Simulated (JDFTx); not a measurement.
## Sr: 7 runs along one coordinate

System: Sr (1 atom in the cell).
Method: Kohn-Sham DFT of a periodic cell, PBEsol, PseudoDojo-SR-PBEsol-0.4.1-standard, no spin polarisation (JDFTx 1.7.0 (patched build)).

The 7 runs differ only in the geometry, by an even scaling of the cell at fixed fractional positions. The structure derives from an entry of the Crystallography Open Database.

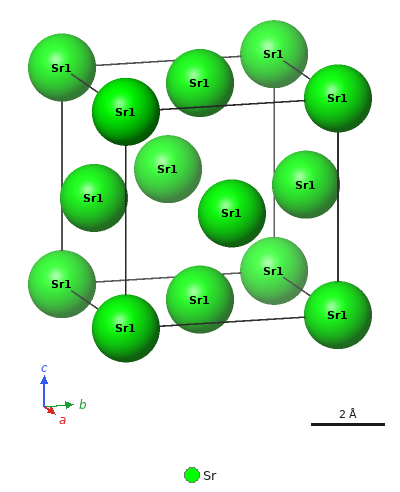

Figure 1. The structure of run 4 (spheres-only view of the cell 4 times as large as that of the calculation, set on its symmetry axes, seen slightly off an axis; atoms are numbered from 1 in the order of the input). An atom can appear more than once, as a periodic image.

**Input of run 4**
```
lattice \
    0.0000000000     5.7492082753     5.7492082753 \
    5.7492082753     0.0000000000     5.7492082753 \
    5.7492082753     5.7492082753     0.0000000000
coords-type Lattice
ion Sr     0.0000000000     0.0000000000     0.0000000000 1

ion-species pseudo/Sr.upf
elec-cutoff 34
elec-ex-corr gga-PBEsol
kpoint-folding 8 8 8
elec-smearing Fermi 0.0018374661
elec-n-bands 10
electronic-SCF nIterations 100 energyDiffThreshold 1e-09
electronic-minimize nIterations 30 energyDiffThreshold 1e-7
forces-output-coords Cartesian

dump-name run.$VAR
dump End Ecomponents EigStats BandEigs Kpoints Forces Stress
```

Command:
```bash
jdftx -c 1 -i Sr.in -o Sr.out
```

Run 2 differs from it as follows:
```diff
-    0.0000000000     5.7492082753     5.7492082753 \
-    5.7492082753     0.0000000000     5.7492082753 \
-    5.7492082753     5.7492082753     0.0000000000
+    0.0000000000     5.6715067464     5.6715067464 \
+    5.6715067464     0.0000000000     5.6715067464 \
+    5.6715067464     5.6715067464     0.0000000000
```

**Results, with one run withheld**

```tsv
run	volume per atom (Å³)	free energy per atom, from the lowest run given (meV)	pressure (GPa)
1	52.940	0.00	−0.26
2	54.067	?	?
3	55.193	6.86	−0.71
4	56.319	12.52	−0.91
5	57.446	19.47	−1.08
6	58.572	27.61	−1.24
7	59.698	36.82	−1.39
```

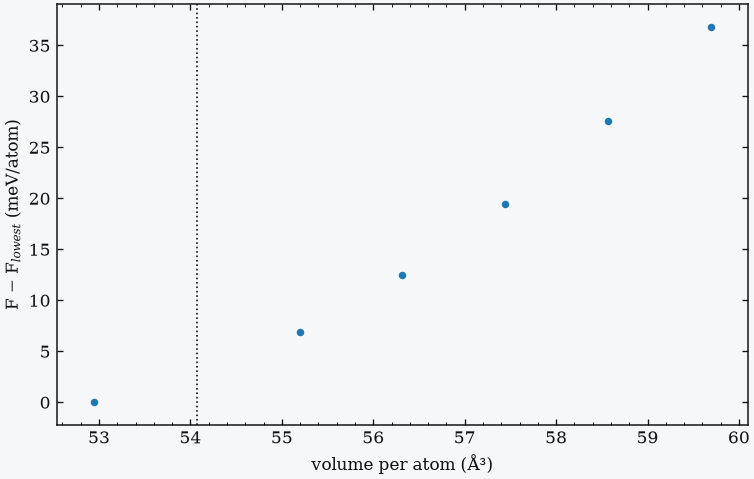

Figure 2. Free energy per atom of the runs given; the dotted line marks run 2.

Fit the runs given and predict run 2.

A cubic polynomial in V^(−2/3) (the Birch–Murnaghan form), fitted to the 6 runs given, misses them by at most 0.01 meV per atom. With x = V^(−2/3) − 0.06782 Å⁻², it reads F = 14.245 − 7412.4 x + 9.205e+05 x² − 3.3907e+06 x³ (meV per atom). At run 2 it gives 2.64 meV per atom, and the run itself gives 2.64. The slope of the fit gives a pressure −dF/dV of −0.49 GPa there, and the run prints −0.50 GPa. The fit has no minimum inside this range.

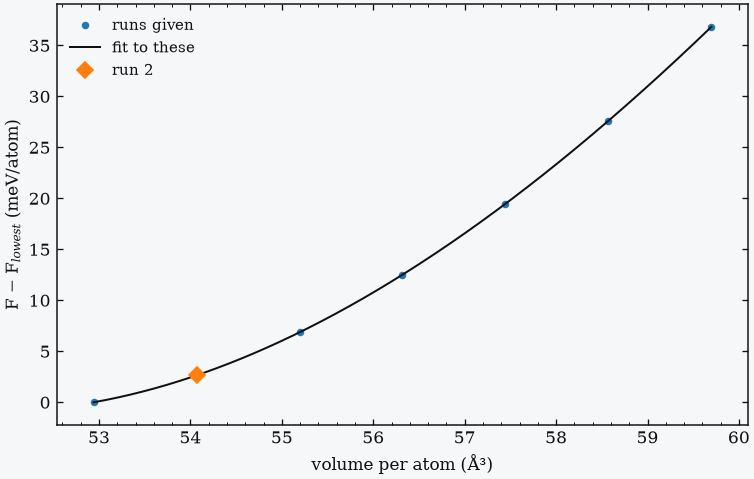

Figure 3. The fit and the withheld run.

**Some lines of the output (run 2)**
```
[...]
unit cell volume = 364.859
     Etot =      -30.9730425669865319
        F =      -30.9733190131449945
	HOMO-LUMO gap: +0.004832
	Optical gap  : +0.011882 at state 19 ( [ +0.000000 +0.375000 -0.375000 ] spin 0 )
```

Timing: 7 timed runs behind this (PBEsol equation of state) took 45 to 50 s of wall time each (median 48 s), on one thread of Intel Xeon Platinum 8259CL (Skylake/Cascade Lake). The hosts were shared with other jobs, which can slow a run.
